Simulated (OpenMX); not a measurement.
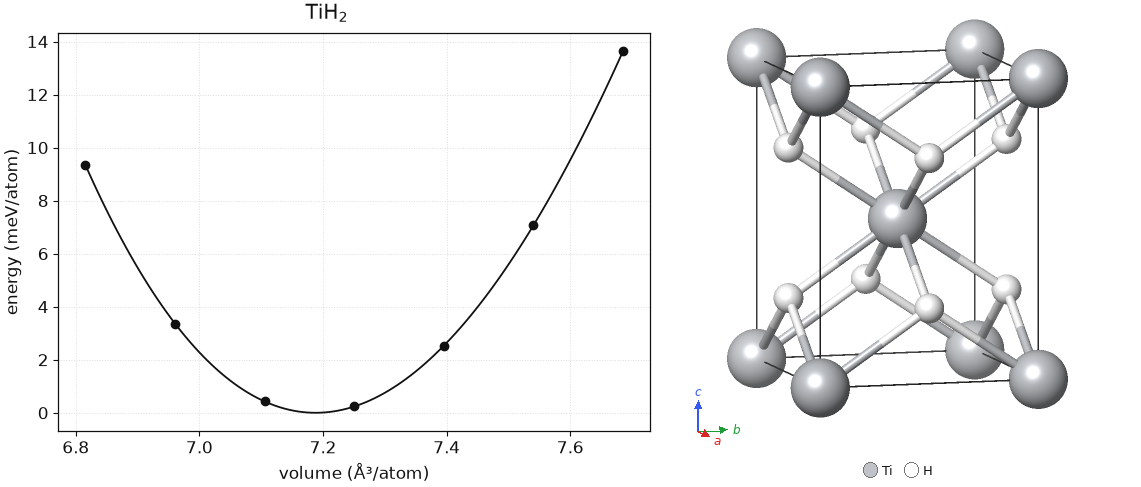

The figure shows the energy against volume for TiH₂, space group I4/mmm (No. 139). The conventional cell is drawn beside the plot.

Structure:
```cif
data_structure
_symmetry_space_group_name_H-M 'P 1'
_symmetry_Int_Tables_number 1
_cell_length_a 3.1064
_cell_length_b 3.1064
_cell_length_c 3.1064
_cell_angle_alpha 118.146
_cell_angle_beta 118.146
_cell_angle_gamma 93.243
_cell_volume 21.75
loop_
_atom_site_label
_atom_site_type_symbol
_atom_site_fract_x
_atom_site_fract_y
_atom_site_fract_z
_atom_site_occupancy
Ti1 Ti 0.00000 0.00000 0.00000 1
H1 H 0.25000 0.75000 0.50000 1
H2 H 0.75000 0.25000 0.50000 1
```

Method: DFT in numerical atomic orbitals with pseudopotentials, no spin polarisation; energies at scaled volumes of the given cell, shape and fractions fixed, counted from the fit's minimum, third-order Birch-Murnaghan fit (OpenMX 3.8.5). Level: PBE.

```
         setting                                                                                                               value
          k mesh                                                                                                            13×13×13
     occupations                                                                                                         Fermi–Dirac
  smearing width                                                                                                             0.05 eV
      potentials                                                                                                 OpenMX 2013 PBE set
program settings  basis standard, basis files Ti Ti7.0-s3p2d2, basis files H H6.0-s2p1, grid cutoff 5442.28 eV, grid points 30-30-27
```

Q: Give the fitted equation-of-state parameters.

A: A third-order Birch–Murnaghan fit gives V0 = 7.19 Å³/atom, B0 = 142 GPa and B′ = 4.0.

Keep in mind: the atomic fractions, and in a volume scan the shape, are frozen while scaling, which makes layered, chain and framework solids too stiff.

Run times: 7 of the runs behind this (PBE single point; inputs of 3 atoms) took 91 s to 1.7 min of wall time each (median 97 s), on one thread of Arm Neoverse V2. Launch command: `openmx TiH2.dat -nt 1 > TiH2.std`. The hosts were shared with other jobs.
